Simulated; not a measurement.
A periodic structure is given below.

```
Zn O
1.0
     3.23488    0.00000    0.00000
    -1.61744    2.80149    0.00000
     0.00000    0.00000    5.21227
Zn O
2 2
Direct
  0.66667 0.33333 0.49957
  0.33333 0.66667 0.99957
  0.66667 0.33333 0.12012
  0.33333 0.66667 0.62012
```

Before looking at a picture, describe the arrangement of atoms.

Answer. Chemical formula ZnO. The atoms follow space group P6_3mc (No. 186); the Bravais lattice is primitive hexagonal. The arrangement is known as wurtzite. In the cell are 2 Zn, 2 O, which makes 2 formula units. Each Zn has four O in a tetrahedral arrangement at 1.97 to 1.98 Å. Around each O lie four Zn in a tetrahedral arrangement at 1.97 to 1.98 Å. The bonds build a three-dimensional framework.

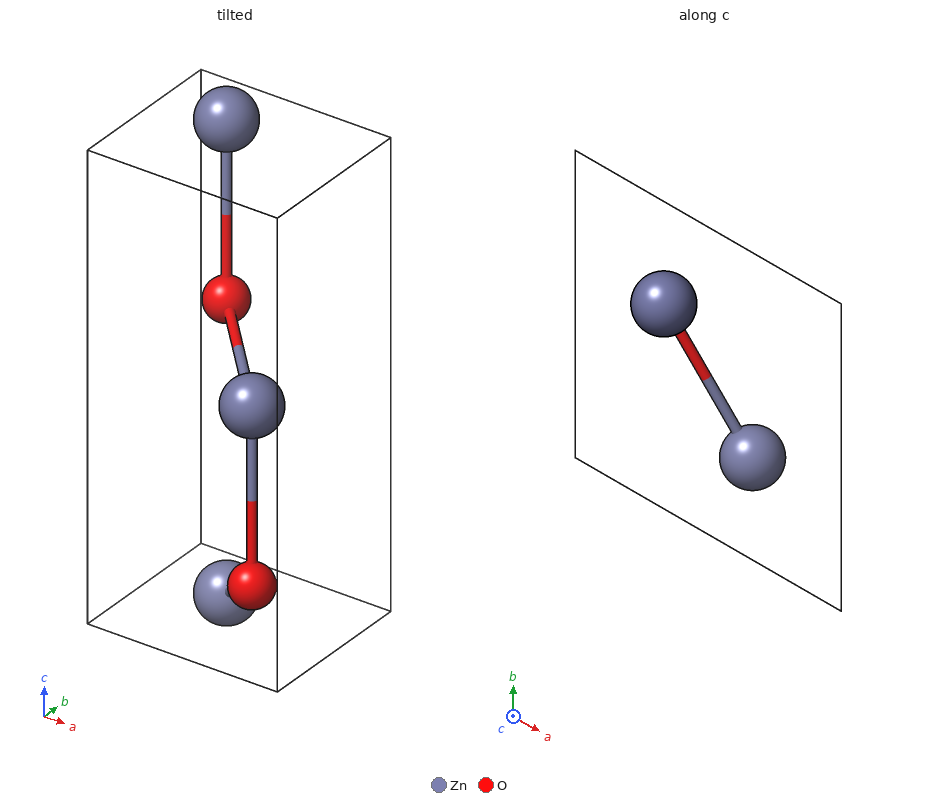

An orthographic ball-and-stick view of the structure, slightly off an axis and along the c axis. The conventional unit cell is outlined; an atom on or near a face, edge or corner is repeated at each equivalent position.

The structure comes from a structure listed in the Materials Project. Earlier steps of the study may have refined or changed the cell and positions. It was run through an electronic-structure code as a DFT input.

Cost: the r2SCAN single point behind this (32 atoms in its input) took 6.6 s (wall time) on 8 threads of Arm Neoverse V2, with a peak memory of 1.7 GiB. The command was `dft run input.yaml --threads 8 --pin off --max-ram 14336MiB --backend cpu --events-out ev --progress --plain --runs-dir out`. The host was shared, so the time is rough. The program was a development build.
